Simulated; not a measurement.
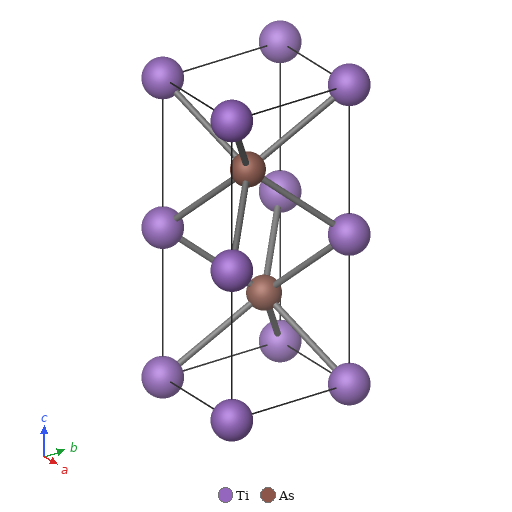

System: TiAs, space group P6_3/mmc (No. 194). The picture shows the conventional cell.

The given structure:
```
CELL_PARAMETERS angstrom
3.68019 0.00000 0.00000
-1.84009 3.18714 0.00000
0.00000 0.00000 6.02367
ATOMIC_POSITIONS crystal
Ti 0.00000 0.00000 0.50000
Ti 0.00000 0.00000 0.00000
As 0.66667 0.33333 0.75000
As 0.33333 0.66667 0.25000
```

Calculation: volume and cell lengths of one structure relaxed by several density functionals; plane waves with PAW datasets, Γ-centred k mesh. All runs: no spin polarisation.

| setting | value |
| --- | --- |
| occupations | Gaussian |
| smearing width | 0.1 eV |

The space group named is that of the starting cell.

What does the calculation give for the volume by functional? The cases: LDA; PBE+D3(BJ); PBE.

LDA gives 16.64 Å³/atom, PBE+D3(BJ) 17.00 Å³/atom and PBE 17.78 Å³/atom.

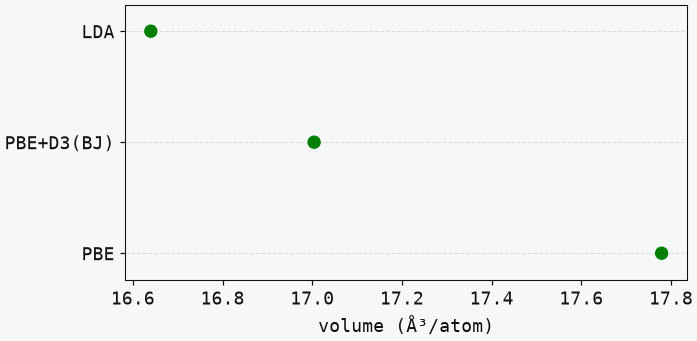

Wall time of the runs with 4 atoms in the input, where recorded: PBE cell relaxation, 88 s; PBE+D3(BJ) cell relaxation, 90 s; LDA cell relaxation, 1.9 min. They ran on one thread of Arm Neoverse V1. This isn't a like-for-like benchmark. The hosts were shared with other jobs. The program was a development build.
